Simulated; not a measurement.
**A Fermi-surface study of SrTl in space group Pm-3m**

The calculation's input:

```yaml
crystal:
  lattice:
    - [4.032, 0.0, 0.0]
    - [0.0, 4.032, 0.0]
    - [0.0, 0.0, 4.032]
  atoms:
    - { symbol: Sr, position: [0.0, 0.0, 0.0] }
    - { symbol: Tl, position: [0.5, 0.5, 0.5] }
basis:
  ecutwfc: 420
kpoints:
  mp_grid: { grid: [10, 10, 10] }
hamiltonian:
  xc: pbe
scf:
  occupations: { method: gaussian, width: 0.05 }
output:
  forces: true
  eigenvalues: true
  eigenstates:
    nscf_kmesh: { grid: [28, 28, 28] }
    top_band: c12
    de_dk: true
    localisation: true
  stress: true
checkpoint:
  write: ck
  compress: false
  write_wavefunctions: false
  write_every: 100000
magnetization:
  noncollinear: true
  spin_orbit: true
```

Command:

```sh
dft run input.yaml --threads 1 --pin off --max-ram 3072MiB --backend cpu --events-out ev --progress --plain --runs-dir out
```

Theory: DFT PBE, spin-orbit coupling, plane waves, PAW; levels and slopes on a dense k mesh at the converged density. Non-magnetic. With an inversion centre and no moment every band is doubly degenerate; a pair is shown and named once. Mesh 28×28×28, interpolated with the band slopes. Cell and positions as given, without relaxation.

### 1. The sheets

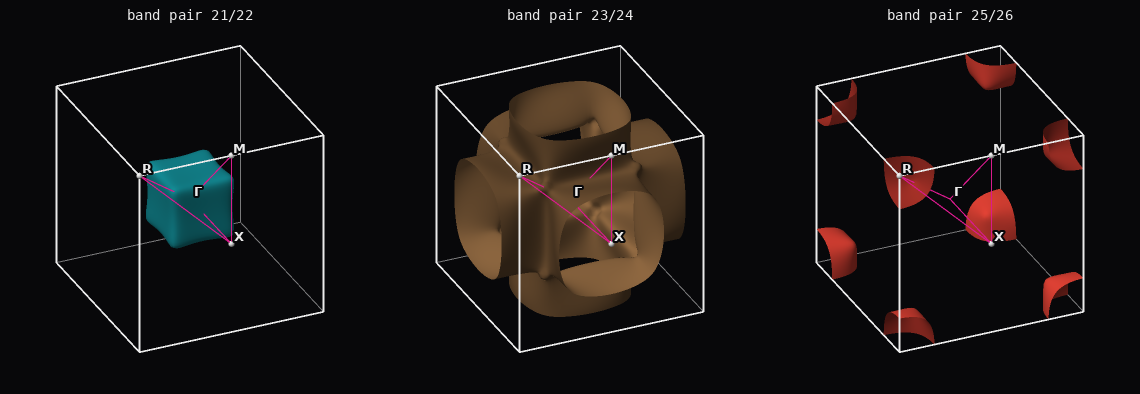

The figure shows the computed Fermi surface of this crystal. Each panel holds one band. The brighter face of a sheet looks towards empty states.

Question: Summarise the topology of this Fermi surface.

Answer: Three doubly degenerate bands cross the Fermi level; this is a three-dimensional metal.

Band pair 21/22: one hole pocket centred at Γ (3.8 % of the zone).
Band pair 23/24: a multiply connected open sheet, with filled and empty regions both running through the repeated zones in all directions (the band is filled at R and M and empty at Γ and X).
Band pair 25/26: one electron pocket centred at R (3.9 % of the zone).
A pocket cut by a face of the zone is counted once with the part on the opposite face.

Question: What does the calculation give for N(E_F) and the Drude plasma frequency?

Answer: The density of states at the Fermi level is 1.1 states/eV per primitive cell. The intraband plasma frequency is 4.8 eV in all directions.

### 2. Quantum oscillations

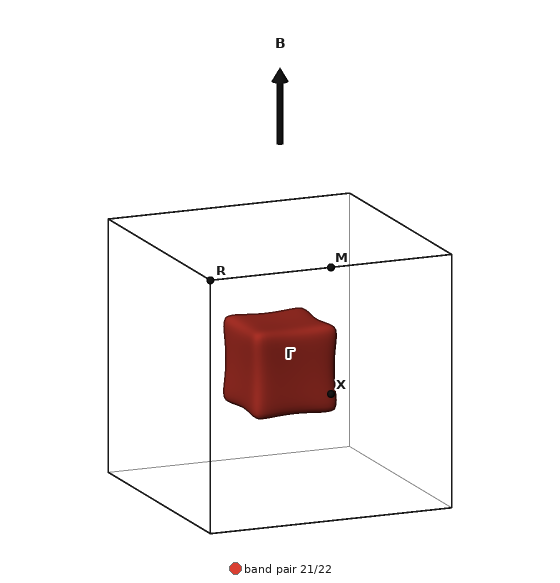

A band of this crystal with a closed pocket at the Fermi level (other bands may have more); the arrow B points along ⟨100⟩. One band is drawn. The brighter face of a sheet looks towards empty states. Conventional cell: a = 4.03 Å, b = 4.03 Å, c = 4.03 Å, α = 90.00°, β = 90.00°, γ = 90.00°.

Question: Estimate the largest cross-section normal to ⟨100⟩, and the quantum-oscillation frequency for a field along ⟨100⟩, of the pocket of band pair 21/22 at Γ.

Answer: The hole pocket of band pair 21/22 at Γ: about 0.28 Å⁻², so F = ħA/2πe ≈ 2.9 kT; it holds 0.077 holes per cell.

### 3. Nesting

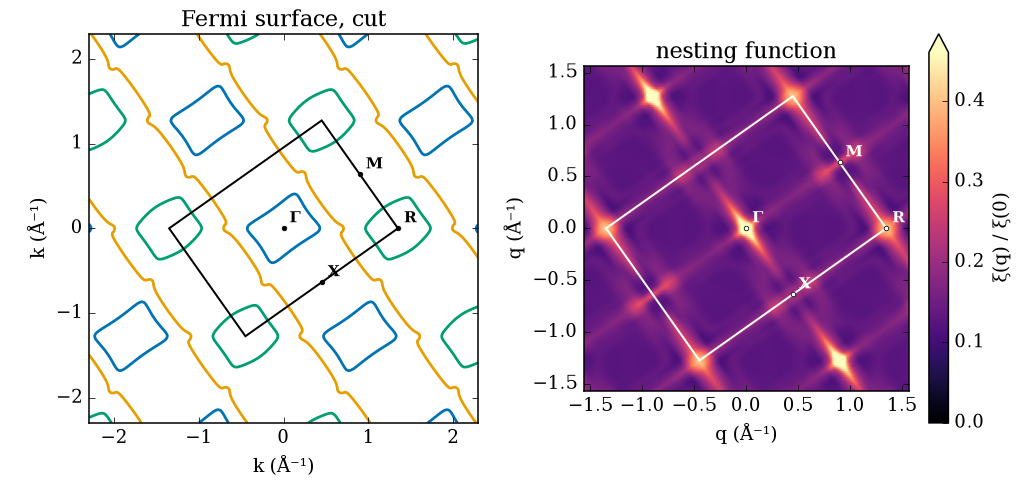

This crystal: a cut of the Fermi surface and the nesting function ξ(q) = Σ δ(ε_k) δ(ε_k+q) over all sheets (each δ a Gaussian as wide as the level changes between mesh points, at least 0.03 eV; heights depend on it), both in the plane through Γ, R and M.

Question: Where is the strongest nesting away from q = 0?

Answer: The highest maximum lies at R, at q = (−0.50, −0.50, −0.50) in units of the primitive reciprocal vectors. It reaches 0.42 of the value at q = 0, against a mean of 0.16. A peak of ξ alone doesn't prove an instability there.

### 4. Weight on the atoms

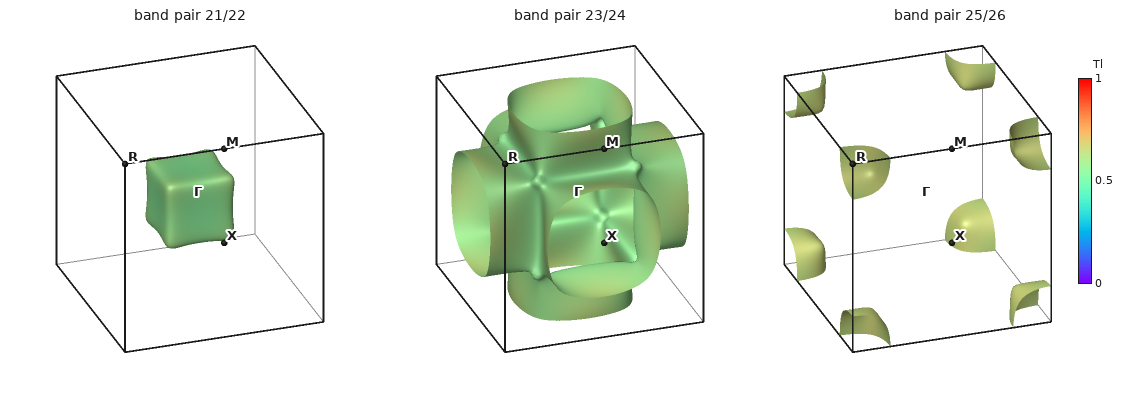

Fermi surface of this crystal, coloured by the weight of the states on Tl (Voronoi cells).

Question: How much Tl character do the sheets have, and what else?

Answer: Band pair 21/22: Tl (57 %) and Sr (43 %). Band pair 23/24: Tl (59 %) and Sr (41 %). Band pair 25/26: Tl (66 %) and Sr (34 %).

### 5. Speeds

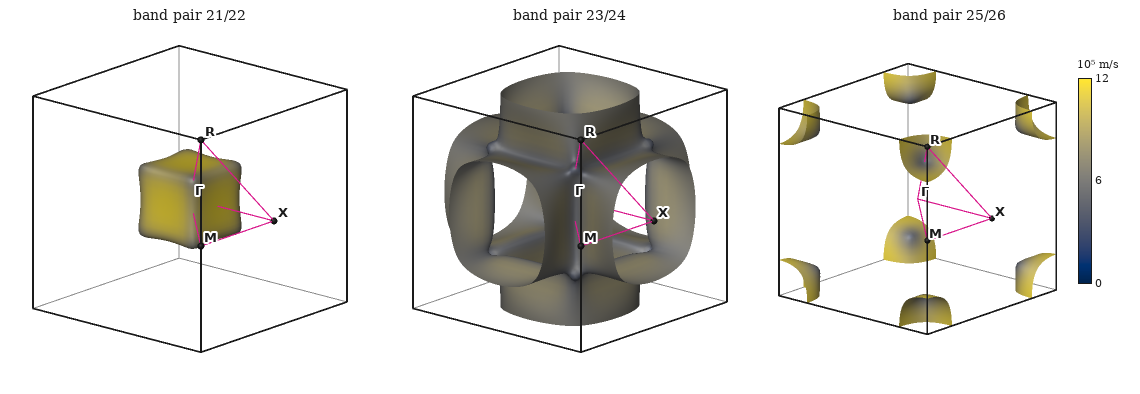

Fermi surface of this crystal, coloured by the Fermi speed.

Question: How fast are the electrons on each sheet?

Answer: Band pair 21/22: 7.8 to 11 × 10⁵ m/s over most of the sheet, 9.7 × 10⁵ m/s on average over states. Band pair 23/24: 5.1 to 7.6 × 10⁵ m/s over most of the sheet, 6.4 × 10⁵ m/s on average over states. Band pair 25/26: 6.3 to 11 × 10⁵ m/s over most of the sheet, 9.0 × 10⁵ m/s on average over states.

Question: Which of these bands adds most to the density of states at the Fermi level?

Answer: Band pair 23/24, with 0.88 of 1.1 states/eV per cell.

### 6. Cuts and bands

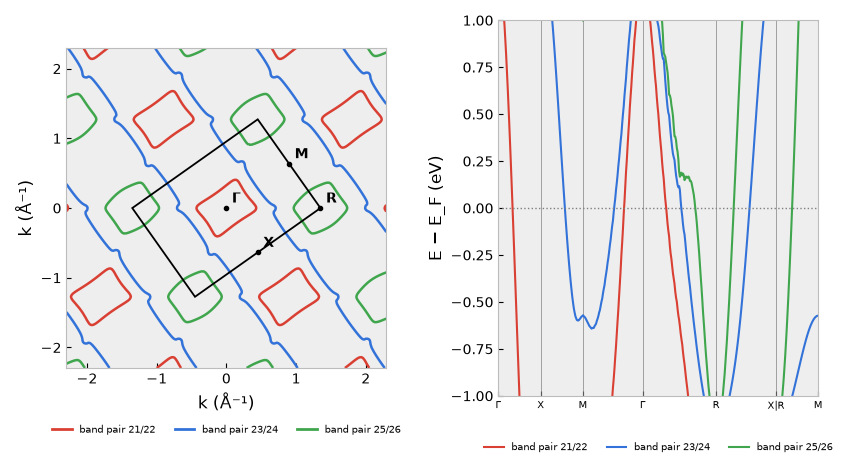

This crystal: cut through the Fermi surface in the plane through Γ, R and M, and the bands that cross the Fermi level.

Question: For each band, read its level at the labelled points (eV from the Fermi level).

Answer:
```
           band      Γ      R      M      X
band pair 21/22  above  below  below  below
band pair 23/24  above  below  −0.57  above
band pair 25/26  above  below  +1.00  above
```

Negative values are filled states; "above" and "below" lie outside the plotted window.

Necks and pockets thinner than about two mesh steps aren't resolved, so separate pockets may in truth be joined.

Cost: 5 min on 1 thread of Arm Neoverse V2, with other jobs on the host, peak memory 1.4 GiB.
